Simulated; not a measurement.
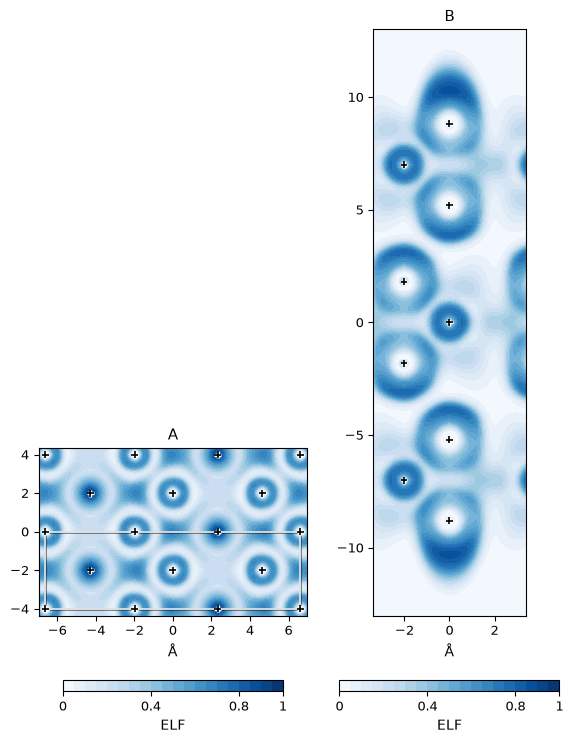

The ELF of 2 systems, each on a plane through atoms (crosses mark nuclei in the plane).

Theory: DFT PBEsol, scalar-relativistic, plane waves, PAW.

System 1: Ti2Cd, the (11̄0) plane of the conventional cell. Space group I4/mmm; computed without spin polarisation.

```
Ti Cd
1.0
     2.82850    0.00000    0.00000
     0.00000    2.82850    0.00000
     0.00000    0.00000   13.21513
Ti Cd
4 2
Direct
  0.00000 0.00000 0.32437
  0.50000 0.50000 0.82437
  0.50000 0.50000 0.17563
  0.00000 0.00000 0.67563
  0.00000 0.00000 0.00000
  0.50000 0.50000 0.50000
```

System 2: Te2Mo (slab), the (110) plane of the calculation cell, a cut from vacuum to vacuum. Computed without spin polarisation.

```cif
data_structure
_symmetry_space_group_name_H-M 'P 1'
_symmetry_Int_Tables_number 1
_cell_length_a 3.4939
_cell_length_b 3.4939
_cell_length_c 32.6205
_cell_angle_alpha 90.000
_cell_angle_beta 90.000
_cell_angle_gamma 120.000
_cell_volume 344.87
loop_
_atom_site_label
_atom_site_type_symbol
_atom_site_fract_x
_atom_site_fract_y
_atom_site_fract_z
_atom_site_occupancy
Te1 Te 0.66667 0.33333 0.22992 1
Mo1 Mo 0.33333 0.66667 0.28526 1
Te2 Te 0.66667 0.33333 0.34060 1
Te3 Te 0.33333 0.66667 0.44466 1
Mo2 Mo 0.66667 0.33333 0.50000 1
Te4 Te 0.33333 0.66667 0.55534 1
Te5 Te 0.66667 0.33333 0.65940 1
Mo3 Mo 0.33333 0.66667 0.71474 1
Te6 Te 0.66667 0.33333 0.77008 1
```

**Match each panel to its system.**

Panel A is system 1, Ti2Cd: the plane holds Ti and Cd. Ti–Ti (2.80 Å): the ELF is about 0.25 at the midpoint: no shared electron pair shows on this line. Panel B is system 2, Te2Mo: the plane holds Te and Mo. Te–Mo (2.71 Å): the ELF is about 0.55 at the midpoint.

Wall time of the runs: PBEsol single point (9 atoms), 44 s on one thread of Intel Xeon Platinum 8259CL (Skylake/Cascade Lake); PBEsol cell relaxation (3 atoms), 2.6 min on one thread (processor not recorded). Launch command: `dft run input.yaml --threads 1 --pin off --max-ram 2560MiB --backend cpu --events-out ev --progress --plain --runs-dir out`. Each time covers all that its run computed. Some hosts were shared, and the program was a development build.
